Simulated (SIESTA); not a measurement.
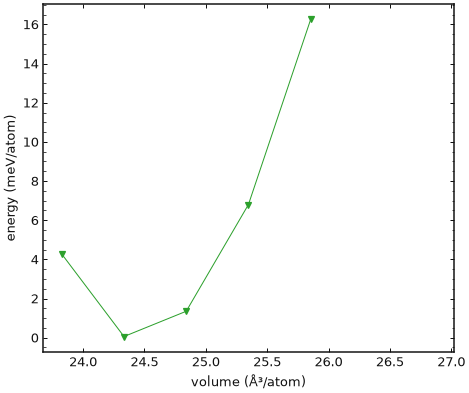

The picture above shows the energy against volume for SbAs, space group P1 (No. 1).

Cell as given: a = 4.295 Å, b = 4.295 Å, c = 4.295 Å, α = 55.88°, β = 55.88°, γ = 55.88°; 2 atoms.

Calculation (SIESTA 5.4.2): DFT in numerical atomic orbitals with pseudopotentials, no spin polarisation; energies at scaled volumes of the given cell, shape and fractions fixed, counted from the fit's minimum, third-order Birch-Murnaghan fit. Level: BP86 with D4.

- k mesh: 8×8×8
- occupations: Fermi–Dirac
- smearing width: 0.05 eV
- potentials: SPMS 1.0 NC or PseudoDojo by element
- program settings: basis DZDP, mesh cutoff 500 Ry

The points at volume 26.36 Å³/atom and 26.87 Å³/atom are left out of the plot. What values does the calculation give there?

```json
{"volume (Å³/atom)": "26.36", "energy (meV/atom)": "29.28"}
{"volume (Å³/atom)": "26.87", "energy (meV/atom)": "45.43"}
```

Keep in mind: the atomic fractions, and in a volume scan the shape, are frozen while scaling, which makes layered, chain and framework solids too stiff.

Cost: the BP86+D4 equation of state behind this (2 atoms in its input) took 5.8 min (wall time) on one thread of Arm Neoverse V1. The host was shared with other jobs, which can slow a run.
